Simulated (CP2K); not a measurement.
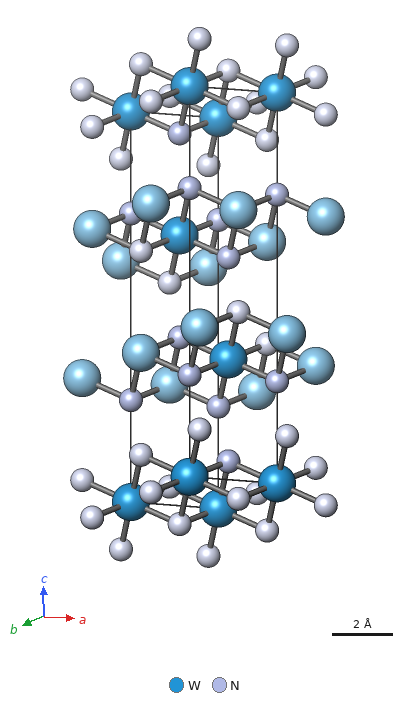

Fig. 1: The input geometry (ball-and-stick view of the cell 3 times as large as that of the calculation, set on its symmetry axes, seen at an oblique angle; neighbours outside the cell are drawn fainter). An atom can appear more than once, as a periodic image. Near neighbours in the periodic cell (some may lie outside the picture): W has 6 N at 2.02 Å; N has 3 W at 2.02 Å.

**Single-point calculation of WN2**

WN2 (3 atoms in the cell), computed with with the settings of its input (CP2K 2026.2).

The structure derives from an entry of the Crystallography Open Database. The geometry comes from this level: r2scan-rvv10. It belongs to a series of runs on one base structure; here: ELECTRONIC_TEMPERATURE = 3000.

Input file
```
&GLOBAL
 PROJECT run
 RUN_TYPE ENERGY_FORCE
 PRINT_LEVEL LOW
&END GLOBAL
&FORCE_EVAL
 METHOD QS
 STRESS_TENSOR ANALYTICAL
 &DFT
  BASIS_SET_FILE_NAME BASIS_MOLOPT
  POTENTIAL_FILE_NAME GTH_POTENTIALS
  &QS
   EXTRAPOLATION USE_GUESS
  &END QS
  &MGRID
   CUTOFF 500
   REL_CUTOFF 50
  &END MGRID
  &XC
   &XC_FUNCTIONAL PBE
   &END XC_FUNCTIONAL
  &END XC
  &KPOINTS
   SCHEME MONKHORST-PACK 5 5 5
   SYMMETRY F
   FULL_GRID F
  &END KPOINTS
  &SCF
   ADDED_MOS 9
   EPS_SCF 1e-6
   MAX_SCF 80
   &DIAGONALIZATION
   &END DIAGONALIZATION
   &MIXING
    METHOD BROYDEN_MIXING
    ALPHA 0.3
   &END MIXING
   &SMEAR
    METHOD FERMI_DIRAC
    ELECTRONIC_TEMPERATURE [K] 3000
   &END SMEAR
   &PRINT
    &ITERATION_INFO
    &END ITERATION_INFO
   &END PRINT
  &END SCF
  &PRINT
   &BAND_STRUCTURE
    FILE_NAME bands.bs
    ADDED_MOS 6
    &KPOINT_SET
     UNITS B_VECTOR
     SPECIAL_POINT 0.00000000 0.00000000 0.00000000
     NPOINTS 0
    &END KPOINT_SET
    &KPOINT_SET
     UNITS B_VECTOR
     SPECIAL_POINT 0.50000000 0.50000000 0.50000000
     NPOINTS 0
    &END KPOINT_SET
    &KPOINT_SET
     UNITS B_VECTOR
     SPECIAL_POINT 0.81100304 0.18899696 0.50000000
     NPOINTS 0
    &END KPOINT_SET
    &KPOINT_SET
     UNITS B_VECTOR
     SPECIAL_POINT 0.50000000 -0.18899696 0.18899696
     NPOINTS 0
    &END KPOINT_SET
    &KPOINT_SET
     UNITS B_VECTOR
     SPECIAL_POINT 0.50000000 0.00000000 0.00000000
     NPOINTS 0
    &END KPOINT_SET
    &KPOINT_SET
     UNITS B_VECTOR
     SPECIAL_POINT 0.34449848 -0.34449848 0.00000000
     NPOINTS 0
    &END KPOINT_SET
    &KPOINT_SET
     UNITS B_VECTOR
     SPECIAL_POINT 0.65550152 0.00000000 0.34449848
     NPOINTS 0
    &END KPOINT_SET
    &KPOINT_SET
     UNITS B_VECTOR
     SPECIAL_POINT 0.50000000 0.00000000 0.50000000
     NPOINTS 0
    &END KPOINT_SET
    &KPOINT_SET
     UNITS B_VECTOR
     SPECIAL_POINT -0.11458300 0.00000000 0.11458300
     NPOINTS 0
    &END KPOINT_SET
   &END BAND_STRUCTURE
  &END PRINT
 &END DFT
 &SUBSYS
  &CELL
   A 5.04617293 0.00000000 0.00000000
   B 4.15185273 2.86809696 0.00000000
   C 4.15185273 1.29461654 2.55928665
  &END CELL
  &COORD
   SCALED
   W 0.00000000 0.00000000 0.00000000
   N 0.26109008 0.26109008 0.26109008
   N 0.73890992 0.73890992 0.73890992
  &END COORD
  &KIND W
   BASIS_SET SZV-MOLOPT-SR-GTH
   POTENTIAL GTH-PBE
  &END KIND
  &KIND N
   BASIS_SET SZV-MOLOPT-SR-GTH
   POTENTIAL GTH-PBE
  &END KIND
 &END SUBSYS
 &PRINT
  &STRESS_TENSOR
  &END STRESS_TENSOR
  &FORCES
  &END FORCES
 &END PRINT
&END FORCE_EVAL
```

Machine: 2 threads of AMD EPYC (Zen 5), 16 GiB of memory available, shared host.

Run as:
```bash
cp2k.psmp -i run.inp
```

Output
```
jynya1

 CP2K| version string:                                       CP2K version 2026.2
 CP2K|            td4 dftd4_v4_2 s_dftd3 mctc-lib tblite sirius libvori libbqb l
 CP2K|            libvdwxc hdf5 trexio greenx
 CP2K| Input file name                                                   run.inp

 GLOBAL| Force Environment number                                              1
 GLOBAL| Cholesky decomposition library                                ScaLAPACK
 GLOBAL| Direct generalized diagonalization requested                          F
 GLOBAL| Matrix multiplication library                                 ScaLAPACK

 GENERATE|  Preliminary Number of Bonds generated:                             0
 GENERATE|  Achieved consistency in connectivity generation.

 *******************************************************************************
 *******************************************************************************
 **                                                                           **
 **     #####                         ##              ##                      **
 **    ##   ##            ##          ##              ##                      **
 **   ##     ##                       ##            ######                    **
 **   ##     ##  ##   ##  ##   #####  ##  ##   ####   ##    #####    #####    **
 **   ##     ##  ##   ##  ##  ##      ## ##   ##      ##   ##   ##  ##   ##   **
 **   ##  ## ##  ##   ##  ##  ##      ####     ###    ##   ######   ######    **
 **    ##  ###   ##   ##  ##  ##      ## ##      ##   ##   ##       ##        **
 **     #######   #####   ##   #####  ##  ##  ####    ##    #####   ##        **
 **           ##                                                    ##        **
 **                                                                           **
 **                                                ... make the atoms dance   **
 **                                                                           **
 **                      J. Chem. Phys. 152, 194103 (2020)                    **
 **                                                                           **
 *******************************************************************************

 *** available. The full set of unoccupied MOs will be used. Use           ***
 *** 'ADDED_MOS -1' to always use all available MOs and to get rid of this ***
 *** warning.                                                              ***

 TOTAL NUMBERS AND MAXIMUM NUMBERS

  Total number of            - Atomic kinds:                                   2
                             - Atoms:                                          3
                             - Shell sets:                                     3
                             - Shells:                                         8
                             - Primitive Cartesian functions:                 16
                             - Cartesian basis functions:                     19
                             - Spherical basis functions:                     18

  Maximum angular momentum of- Orbital basis functions:                        2
                             - Local part of the GTH pseudopotential:          2
                             - Non-local part of the GTH pseudopotential:      4

 SCF PARAMETERS         Density guess:                                    ATOMIC
                        --------------------------------------------------------
                        max_scf:                                              80
                        max_scf_history:                                       0
                        max_diis:                                              4
                        --------------------------------------------------------
                        eps_scf:                                        1.00E-06
                        eps_scf_history:                                0.00E+00
                        eps_diis:                                       1.00E-01
                        eps_eigval:                                     1.00E-05
                        --------------------------------------------------------
                        level_shift [a.u.]:                             0.000000
                        added MOs                                         6    0
                        --------------------------------------------------------
                        Mixing method:                            BROYDEN_MIXING
                                                charge density mixing in g-space
                        --------------------------------------------------------
                        Smear method:                                FERMI_DIRAC
                        Electronic temperature [K]:                       3000.0
                        Electronic temperature [a.u.]:                  9.50E-03
                        Accuracy threshold:                             1.00E-10
                        --------------------------------------------------------
                        No outer SCF

 Extrapolation method: initial_guess

 Number of electrons:                                                         24
 Number of occupied orbitals:                                                 12
 Number of molecular orbitals:                                                18

 Number of orbital functions:                                                 18
 Number of independent orbital functions:                                     18

 SCF WAVEFUNCTION OPTIMIZATION

  ------------------------------------------------------------------------------
     1 NoMix/Diag. 0.30E+00    0.6     1.65433712       -88.4039082671 -8.84E+01
     2 Broy./Diag. 0.30E+00    0.9     0.47074598       -87.5398617306  8.64E-01
     3 Broy./Diag. 0.30E+00    0.9     0.15466446       -87.9217234341 -3.82E-01
     4 Broy./Diag. 0.30E+00    0.9     0.06104882       -87.9290146612 -7.29E-03
     5 Broy./Diag. 0.30E+00    0.9     0.04101699       -87.9472874816 -1.83E-02
     6 Broy./Diag. 0.30E+00    0.9     0.00231264       -87.9396299867  7.66E-03
     7 Broy./Diag. 0.30E+00    0.9     0.00051998       -87.9433248514 -3.69E-03
     8 Broy./Diag. 0.30E+00    0.9     0.00006499       -87.9439201331 -5.95E-04
     9 Broy./Diag. 0.30E+00    0.9     0.00003649       -87.9439558423 -3.57E-05
    10 Broy./Diag. 0.30E+00    0.9     0.00000191       -87.9439157513  4.01E-05
    11 Broy./Diag. 0.30E+00    0.9     0.00000230       -87.9439152299  5.21E-07
    12 Broy./Diag. 0.30E+00    0.9     0.00000070       -87.9439151847  4.52E-08

  *** SCF run converged in    12 steps ***

  Electronic density on regular grids:        -23.9999999938        0.0000000062
  Core density on regular grids:               23.9999999983       -0.0000000017
  Total charge density on r-space grids:        0.0000000044
  Total charge density g-space grids:           0.0000000044

  Overlap energy of the core charge distribution:               0.00000004692047
  Self energy of the core charge distribution:               -152.09119913815769
  Core Hamiltonian energy:                                     37.98637505760861
  Hartree energy:                                              39.07934918092238
  Exchange-correlation energy:                                -12.90994271422784
  Electronic entropic energy:                                  -0.00849761274129
  Fermi energy:                                                 0.34853373559682

  Total energy:                                               -87.94391518467533
  Total energy (extrapolated to T->0):                        -87.93966637830469

 KPOINTS| Band Structure Calculation
 KPOINTS| Number of k-point sets                                               9
 KPOINTS| Number of added MOs/bands                                            6
 KPOINTS| Number of k-points in set    1                                       1
 KPOINTS| In units of b-vector [2pi/Bohr]
 KPOINTS| Special point     1 not specifi     0.000000     0.000000     0.000000
 KPOINTS| Time for k-point line                                            0.002
 KPOINTS| Number of k-points in set    2                                       1
 KPOINTS| In units of b-vector [2pi/Bohr]
 KPOINTS| Special point     1 not specifi     0.500000     0.500000     0.500000
 KPOINTS| Time for k-point line                                            0.002
 KPOINTS| Number of k-points in set    3                                       1
 KPOINTS| In units of b-vector [2pi/Bohr]
 KPOINTS| Special point     1 not specifi     0.811003     0.188997     0.500000
 KPOINTS| Time for k-point line                                            0.002
 KPOINTS| Number of k-points in set    4                                       1
 KPOINTS| In units of b-vector [2pi/Bohr]
 KPOINTS| Special point     1 not specifi     0.500000    -0.188997     0.188997
 KPOINTS| Time for k-point line                                            0.001
 KPOINTS| Number of k-points in set    5                                       1
 KPOINTS| In units of b-vector [2pi/Bohr]
 KPOINTS| Special point     1 not specifi     0.500000     0.000000     0.000000
 KPOINTS| Time for k-point line                                            0.001
 KPOINTS| Number of k-points in set    6                                       1
 KPOINTS| In units of b-vector [2pi/Bohr]
 KPOINTS| Special point     1 not specifi     0.344498    -0.344498     0.000000
 KPOINTS| Time for k-point line                                            0.001
 KPOINTS| Number of k-points in set    7                                       1
 KPOINTS| In units of b-vector [2pi/Bohr]
 KPOINTS| Special point     1 not specifi     0.655502     0.000000     0.344498
 KPOINTS| Time for k-point line                                            0.001
 KPOINTS| Number of k-points in set    8                                       1
 KPOINTS| In units of b-vector [2pi/Bohr]
 KPOINTS| Special point     1 not specifi     0.500000     0.000000     0.500000
 KPOINTS| Time for k-point line                                            0.001
 KPOINTS| Number of k-points in set    9                                       1
 KPOINTS| In units of b-vector [2pi/Bohr]
 KPOINTS| Special point     1 not specifi    -0.114583     0.000000     0.114583
 KPOINTS| Time for k-point line                                            0.001

 ENERGY| Total FORCE_EVAL ( QS ) energy [hartree]            -87.943911431620663

 FORCES| Atomic forces [hartree/bohr]
 FORCES|   Atom     x               y               z               |f|
 FORCES|      1 -1.46534558E-09 -3.66429514E-10 -2.58500039E-09   2.99394978E-09
 FORCES|      2 -5.08305806E-03 -1.58506355E-03 -9.74420254E-04   5.41289206E-03
 FORCES|      3  5.08305936E-03  1.58506386E-03  9.74422808E-04   5.41289384E-03
 FORCES| Sum    -1.60267647E-10 -4.99231372E-11 -3.08004306E-11
 FORCES| Total atomic force                                       1.70665477E-10

 STRESS| Analytical stress tensor [bar]
 STRESS|                        x                   y                   z
 STRESS|      x        6.68102401355E+04  -3.36847910950E+04  -2.07108690474E+04
 STRESS|      y       -3.36847910950E+04   1.64336114153E+05  -6.45730330303E+03
 STRESS|      z       -2.07108690474E+04  -6.45730330303E+03   1.70870843130E+05
 STRESS| 1/3 Trace                                             1.34005732473E+05
 STRESS| Determinant                                           1.59988119751E+15

 STRESS| Eigenvectors and eigenvalues of the analytical stress tensor [bar]
 STRESS|                        1                   2                   3
 STRESS| Eigenvalues   5.23364536620E+04   1.74839281103E+05   1.74841462654E+05
 STRESS|      x           0.939068917936     -0.241600636370     -0.244496829982
 STRESS|      y           0.292812018296      0.934830136735      0.200882396923
 STRESS|      z           0.180029690071     -0.260234025365      0.948613494915
```

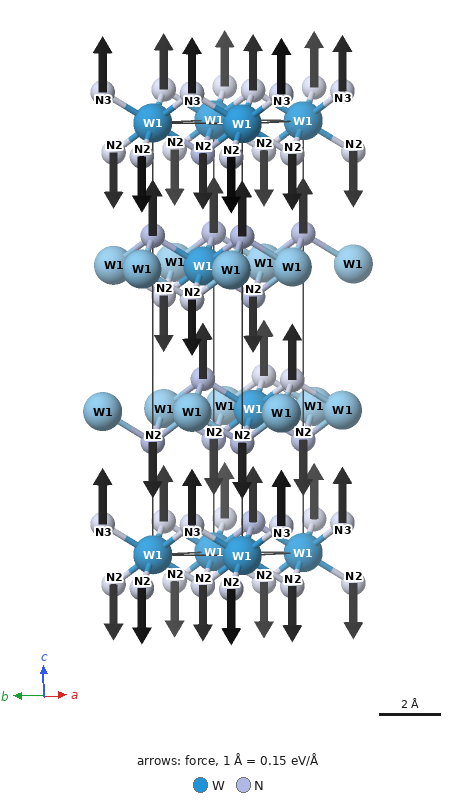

Fig. 2: Forces on the atoms as black arrows (ball-and-stick view of the cell 3 times as large as that of the calculation, set on its symmetry axes, seen at an oblique angle; neighbours outside the cell are drawn fainter; atoms are numbered from 1 in the order of the input). The largest act on N2, N3 (0.28 eV/Å). The geometry is not a stationary point of this energy.

Summary

```csv
quantity,value
outcome,converged
space group (tolerance 0.01 Å),R-3m (166)
electrons treated,24
free energy,−2393.0757 eV
band gap,none (metallic)
pressure,13.40 GPa
largest force (length of the vector),0.278 eV/Å
wall time,14 s (CPU time 26 s)
peak memory,0.4 GiB
```

Remarks

Settings noted for this run: ELECTRONIC_TEMPERATURE = 3000. Spin–orbit coupling is left out, which matters for W.
